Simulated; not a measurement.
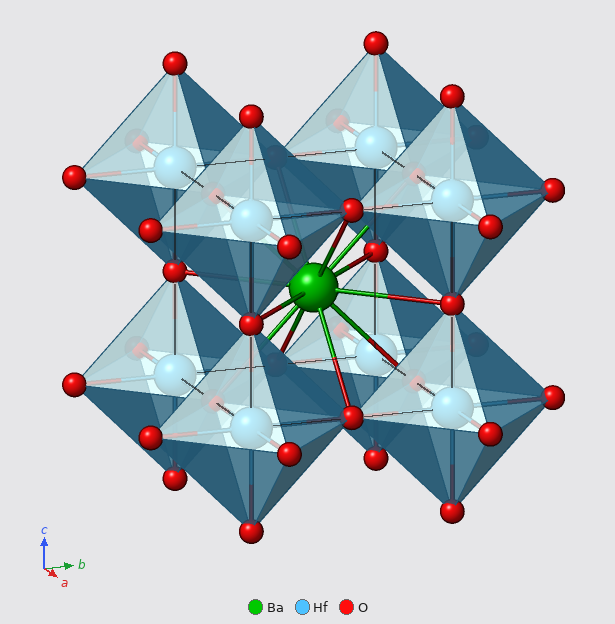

Drawn in the polyhedral manner and seen slightly off an axis. One conventional unit cell is framed, with atoms on its boundary repeated. Some atoms of the next cells are drawn as well.

BaHfO3, cubic perovskite, space group Pm-3m (No. 221), a = 4.349 Å, b = 4.349 Å, c = 4.349 Å, α = 90.00°, β = 90.00°, γ = 90.00°. It goes back to a structure listed in the Materials Project. The cell was then strained or its atoms displaced on purpose. The program was used for an electronic-structure calculation on it.

This one geometry was computed with an electronic-structure code (DFT, plane waves, PAW) at three levels of theory: HSE06, r2SCAN and PBE. It was relaxed with r2SCAN and then strained.

Which level gives the highest pressure at this volume, and what does that say about its equilibrium volume?

Highest: PBE (-12.5 GPa), which points to the largest equilibrium volume. Lowest, with the smallest volume: HSE06 (-15.9 GPa) and r2SCAN (-15.9 GPa). Levels within 0.5 GPa of each other can't be told apart.

How does the band gap change with the level of theory?

PBE: a gap of 3.39 eV, indirect; r2SCAN: a gap of 3.89 eV, indirect; HSE06: a gap of 4.87 eV, indirect.

Collect the results in a table.

| level | cutoff (eV) | k-mesh of the run's cell | gap (eV) | pressure (GPa) |
| --- | --- | --- | --- | --- |
| HSE06 | 420 | 4×4×4 | 4.87 | -15.9 |
| r2SCAN | 500 | 6×6×6 | 3.89 | -15.9 |
| PBE | 420 | 6×6×6 | 3.39 | -12.5 |

Gaps are taken on the k-mesh or band path of each run.

Wall time of the runs with 5 atoms in the input: PBE single point, 1.4 s; r2SCAN single point, 2.8 s; HSE06 single point, 39 s. They ran on 4 threads of Arm Neoverse V2. Launch command: `dft run input.yaml --threads 4 --pin off --max-ram 4608MiB --backend cpu --events-out ev --progress --plain --runs-dir out`. The times give a sense of scale, and aren't a controlled comparison. The hosts were shared with other jobs. The program was a development build.
